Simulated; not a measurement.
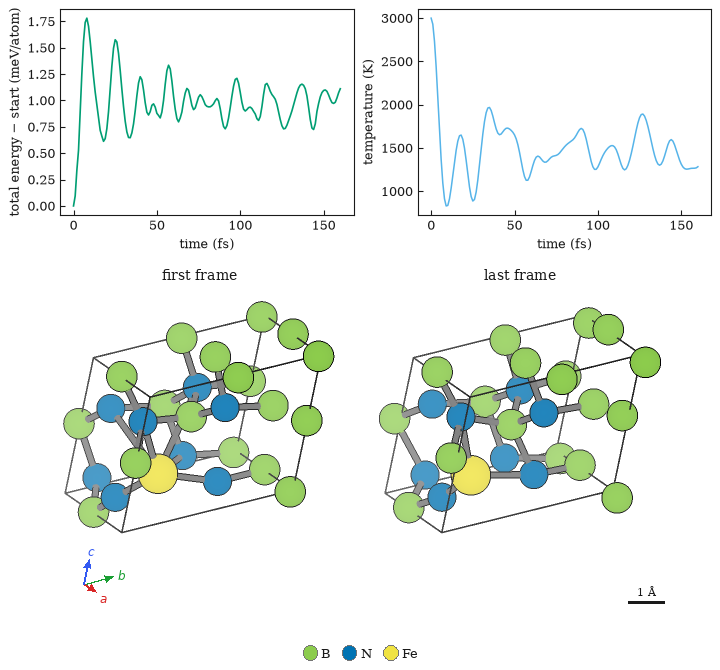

A Born-Oppenheimer molecular dynamics run of BN with an interstitial Fe (17 atoms in the cell), 160 fs long. Style: ball-and-stick. Shown: the reduced simulation cell, slightly off an axis. Bonds to atoms that aren't drawn are left out. Lengths and directions refer to the drawn axes.

Computed with an electronic-structure code, DFT PBE-D3(BJ), scalar-relativistic, plane waves, PAW. Settings: plane-wave cutoff 420 eV; k-point mesh 3 × 3 × 3; Fermi-Dirac smearing 0.02 eV; spin collinear; constant energy (NVE); velocities drawn for 3000 K; time step 1 fs.

Q: How well is the energy conserved, and can the run be trusted?

A: The total energy stays between 0 and 1.8 meV per atom of its start. A straight-line fit has a slope that amounts to −0.047 meV per atom over 160 fs (under 0.1 % of the mean kinetic energy), its mean offset in the second half is 0.5 %, and the ripple about the line is 0.6 % of the kinetic energy's fluctuation. With a drift under 2 % and a ripple under 7 %, the integration is accurate. Over the second half the temperature averages 1476 K (spread ±177 K). The first frame carries almost no forces, so kinetic energy first flows into potential energy: the temperature drops from 3000 to 830 K within 9 fs, and without a thermostat its mean stays below the start. The potential energy in the second half lies on average 186 meV per atom above the first frame.

Limits of the set-up: the k-point mesh may be coarse for a cell with partly filled bands; the periodic images lie only 5.1 Å apart, so the values are limited by the cell's size.

Cost: 20 min on 2 threads of AMD EPYC 7R43 64-Core Processor (Zen 3) (shared host), peak memory 0.46 GiB.

PAW datasets: the set soft_1.
